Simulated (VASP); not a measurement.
TiH (space group P6_3/mmc, No. 194): a cell listed in the Materials Project, as set up for an electronic-structure calculation.

```cif
data_structure
_symmetry_space_group_name_H-M 'P6_3/mmc'
_symmetry_Int_Tables_number 194
_cell_length_a 2.8776
_cell_length_b 2.8776
_cell_length_c 5.2633
_cell_angle_alpha 90.000
_cell_angle_beta 90.000
_cell_angle_gamma 120.000
_cell_volume 37.74
loop_
_atom_site_label
_atom_site_type_symbol
_atom_site_symmetry_multiplicity
_atom_site_Wyckoff_symbol
_atom_site_fract_x
_atom_site_fract_y
_atom_site_fract_z
_atom_site_occupancy
Ti1 Ti 2 a 0.00000 0.00000 0.50000 1
H1 H 2 c 0.33333 0.66667 0.25000 1
```

Describe the stacking along c, with columns A (0, 0), B (1/3, 2/3), C (2/3, 1/3) of the hexagonal mesh.

Ti(A) – H(B) – Ti(A) – H(C) (four layers in 5.26 Å).

H layers alone: BC, the hexagonal close-packed type.

Ti: two octahedral sites, counted in one hexagonal cell.

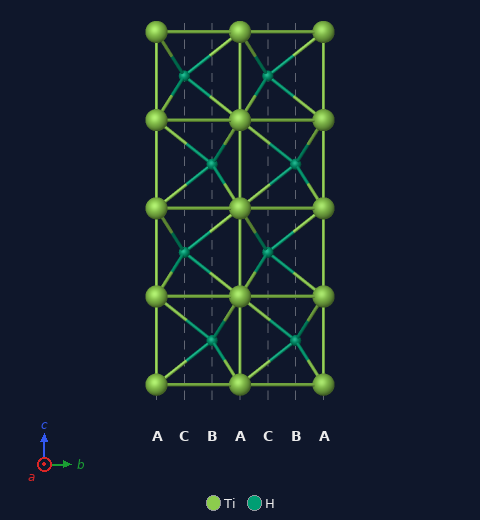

Projection along an edge of the hexagonal mesh, stacking direction c upwards. The dashed lines mark the three columns A (0, 0), B (1/3, 2/3) and C (2/3, 1/3). The sequence starts with the first layer at or above the cell's origin.

The PBE single point behind this (4 atoms in its input) needed 34 s of wall time on one MPI rank of Intel Xeon Platinum 8259CL (Skylake/Cascade Lake). Command: `mpirun -np 1 vasp_std > vasp.out`. The host was shared with other jobs, which can slow a run.
